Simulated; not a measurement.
Given this structure:

```yaml
crystal:
  lattice:
    - [5.36535, 0.04599, -0.02874]
    - [0.04599, 5.45625, 0.01025]
    - [-0.02874, 0.01025, 5.28403]
  atoms:
    - { symbol: Si, position: [0.46656, 0.98726, 0.99764] }
    - { symbol: Si, position: [0.97417, 0.97380, 0.51260] }
    - { symbol: Si, position: [0.50784, 0.49846, 0.53687] }
    - { symbol: Si, position: [0.76024, 0.24258, 0.27346] }
    - { symbol: Si, position: [0.26815, 0.74788, 0.27071] }
    - { symbol: Si, position: [0.19463, 0.26457, 0.71140] }
    - { symbol: Si, position: [0.74550, 0.76875, 0.76822] }
    - { symbol: Si, position: [0.00164, 0.50900, 0.00269] }
```

**Before looking at a picture, describe the arrangement of atoms.**

The element is silicon. The atoms as placed leave only P1. It is a distorted form of a face-centred cubic structure, space group Fd-3m (No. 227) within 0.60 Å: diamond. The cell holds eight atoms.

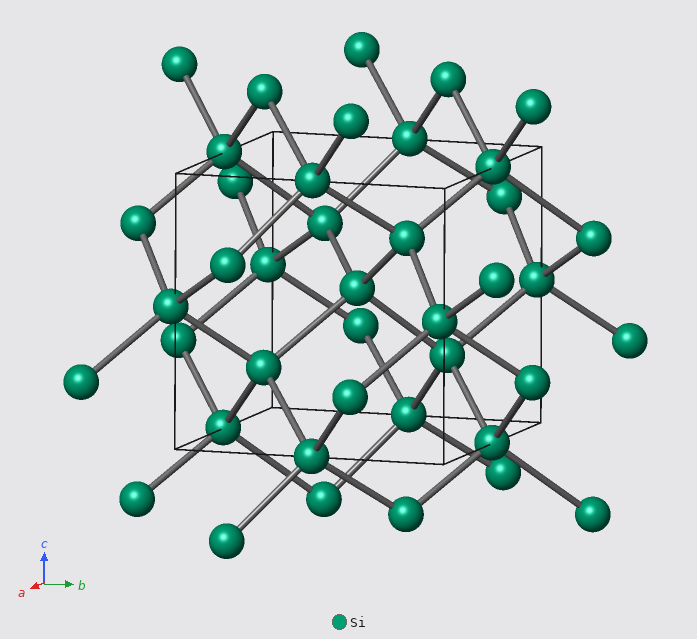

The figure gives a ball-and-stick picture of the atoms, viewed slightly off an axis. The lines enclose the unit cell; boundary atoms appear with their images. Every bond is drawn to its end, so some atoms lie outside the box. Colours: silicon teal.

Provenance: a measured structure from the Crystallography Open Database. The cell was then strained or its atoms displaced on purpose. It was run through an electronic-structure code as a DFT input.

At this level of theory the run's own cell isn't at rest (compressed, at 5 GPa and force components up to 2.9 eV/Å), so its distances can differ from those at equilibrium, the more so the softer the solid.

Cost: the r2SCAN single point behind this (8 atoms in its input) needed 34 s (wall time) on 2 threads of Arm Neoverse V2, with a peak memory of 0.83 GiB. The command was `dft run input.yaml --threads 2 --pin off --max-ram 5120MiB --backend cpu --events-out ev --progress --plain --runs-dir out`. The host was shared with other jobs. The program was a development build.
